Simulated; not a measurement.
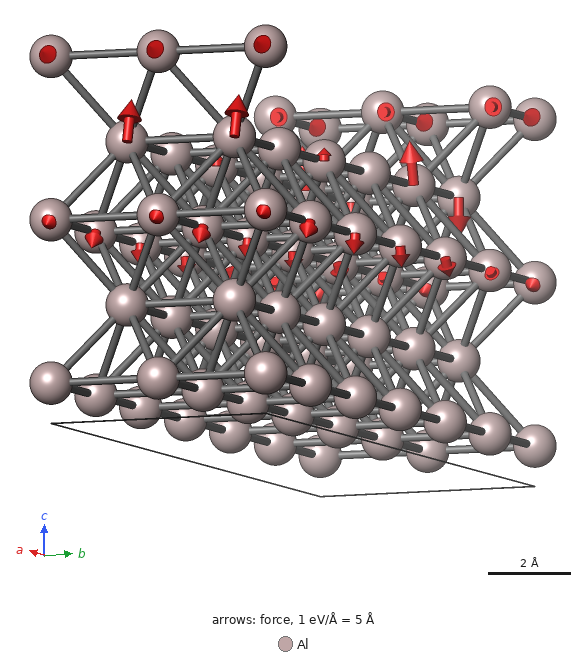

Starting geometry of a slab of composition Al (cut from the Fm-3m phase) with the computed forces as red arrows. Style: ball-and-stick. Shown: the 1 × 2 repeat of the cell, outlined in the plane, without the vacuum, from a free direction.

Case: stripe over 2 of 6 cells, two steps. 12 atoms are held fixed.

Theory: DFT PBE, scalar-relativistic, plane waves, PAW.

The input:
```yaml
crystal:
  lattice:
    - [17.146449216, 0.0, 0.0]
    - [0.0, 2.857741536, 0.0]
    - [0.0, 0.0, 20.0829136759]
  atoms:
    - { symbol: Al, position: [0.0, 0.0, 0.0746903574] }
    - { symbol: Al, position: [0.0833333333, 0.5, 0.1753096426] }
    - { symbol: Al, position: [0.1666666667, 1.0, 0.0746903574] }
    - { symbol: Al, position: [0.25, 0.5, 0.1753096426] }
    - { symbol: Al, position: [0.3333333333, 1.0, 0.0746903574] }
    - { symbol: Al, position: [0.4166666667, 0.5, 0.1753096426] }
    - { symbol: Al, position: [0.5, 1.0, 0.0746903574] }
    - { symbol: Al, position: [0.5833333333, 0.5, 0.1753096426] }
    - { symbol: Al, position: [0.6666666667, 1.0, 0.0746903574] }
    - { symbol: Al, position: [0.75, 0.5, 0.1753096426] }
    - { symbol: Al, position: [0.8333333333, 0.0, 0.0746903574] }
    - { symbol: Al, position: [0.9166666667, 0.5, 0.1753096426] }
    - { symbol: Al, position: [0.0, 0.0, 0.2759289278] }
    - { symbol: Al, position: [0.0833333333, 0.5, 0.376548213] }
    - { symbol: Al, position: [0.1666666667, 1.0, 0.2759289278] }
    - { symbol: Al, position: [0.25, 0.5, 0.376548213] }
    - { symbol: Al, position: [0.3333333333, 1.0, 0.2759289278] }
    - { symbol: Al, position: [0.4166666667, 0.5, 0.376548213] }
    - { symbol: Al, position: [0.5, 1.0, 0.2759289278] }
    - { symbol: Al, position: [0.5833333333, 0.5, 0.376548213] }
    - { symbol: Al, position: [0.6666666667, 1.0, 0.2759289278] }
    - { symbol: Al, position: [0.75, 0.5, 0.376548213] }
    - { symbol: Al, position: [0.8333333333, 0.0, 0.2759289278] }
    - { symbol: Al, position: [0.9166666667, 0.5, 0.376548213] }
    - { symbol: Al, position: [0.0, 0.0, 0.4771674982] }
    - { symbol: Al, position: [0.1666666667, 1.0, 0.4771674982] }
basis:
  ecutwfc: 420
kpoints:
  mp_grid: { grid: [2, 12, 1] }
hamiltonian:
  xc: pbe
scf:
  occupations: { method: gaussian, width: 0.1 }
output:
  forces: true
  eigenvalues: true
  populations: true
relax:
  adjacent_minimum: "off"
  f_tol: 0.02
  max_steps: 45
  constraints: [{ sites: [0, 1, 2, 3, 4, 5, 6, 7, 8, 9, 10, 11] }]
efield:
  axis: 3
  dipole_correction: true
  ramp_width: 0.04
```

Command:
```bash
dft run input.yaml --threads 4 --pin off --max-ram 11264MiB --backend cpu --events-out ev --progress --plain --runs-dir out
```

Question: Is this structure relaxed? If not, where do the atoms go?

Answer: It isn't relaxed: the largest force vector, on Al atoms, is 0.22 eV/Å. The atoms end up moving mostly along the starting forces (cosine between the two patterns 0.86). After 2 geometry steps the energy has fallen by 42.0 meV per cell of the calculation. The largest force component left free by the constraints goes from 0.22 to 0.0094 eV/Å. The largest moves, 0.12 Å, are those of Al16 and Al24. Al16 goes at 14° to the normal (+c side). The cell stays as it was. Some distances before and after: Al25–Al26 2.858 → 2.742 Å, Al13–Al24 2.858 → 2.943 Å, Al16–Al17 2.858 → 2.907 Å, Al13–Al14 2.858 → 2.810 Å. The run took 2.8 min on 4 threads of Intel(R) Xeon(R) Processor @ 2.50GHz (Skylake/Cascade Lake), on a shared host, peak memory 1.9 GiB.
